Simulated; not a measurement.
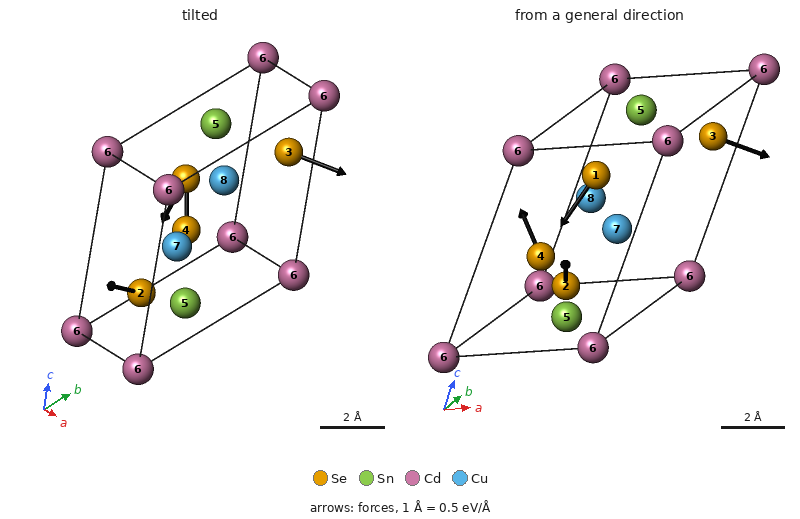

Spheres-only representation of a periodic structure, projected slightly off an axis and from a general direction. Lines trace the edges of the simulation cell. The arrows are the computed forces on the atoms.

System: CdCu$_{2}$SnSe$_{4}$. The calculation used an electronic-structure code, DFT, PAW plane waves, PBE, with wavefunction cutoff 420 eV, a 5×5×5 k-point grid, Fermi-Dirac smearing of 0.011 eV, no spin polarisation.

Are the forces small enough to call this converged?

Answer. No. The atoms still feel forces of up to about 0.79 eV/Å, far above a usual threshold of 0.01 to 0.03 eV/Å.

Identify the atom with the maximum force.

Answer. All Se atoms, about 0.79 eV/Å.

Origin: a structure as deposited in the Crystallography Open Database, scaled to 101.6 % of the listed volume; unrelaxed. A calculation with the program used it as input.

The run behind this (8 atoms in its input) took 4.9 min of wall time on one thread (processor not recorded). The program was a development build.
